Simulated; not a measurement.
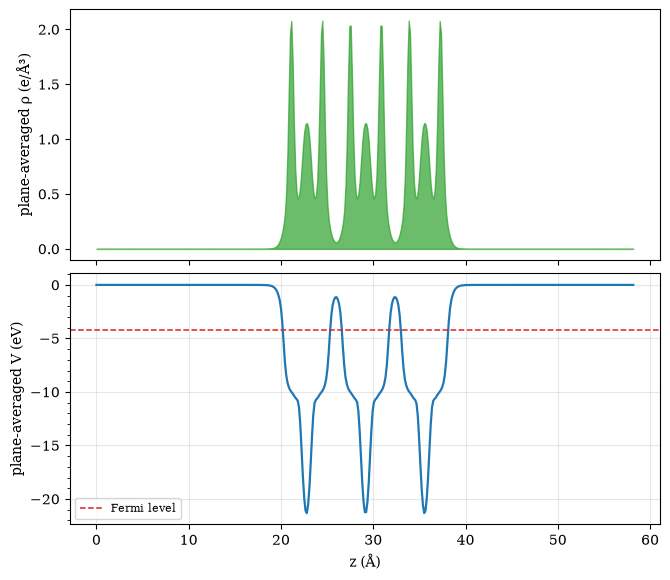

The picture shows: WSe2 (slab). Plane average of the electrostatic potential energy of an electron and of the valence charge density (pseudo) across the slab.

All numbers below come from DFT PBE+D3(BJ), spin-orbit coupling, plane waves, PAW.

Core electrons are frozen (PAW), and the valence fields are smoothed inside the atomic spheres.

> How far above the Fermi level of the calculation is the vacuum level?

4.2 eV. The slab has a gap, so where the Fermi level lies in it, or at its edge, is a convention, and this isn't a work function in the metallic sense.

> How thick is the slab, and how wide the vacuum?

The outermost nuclei are 16.2 Å apart, in 9 atomic planes; the rest of the cell's height, 42.1 Å, is vacuum.

Run time: the run behind this (9 atoms in its input) needed 2.9 min of wall time on 4 threads of Intel Xeon 6975P-C (Granite Rapids), with a peak memory of 6 GiB. The host was shared with other jobs. The program was a development build.
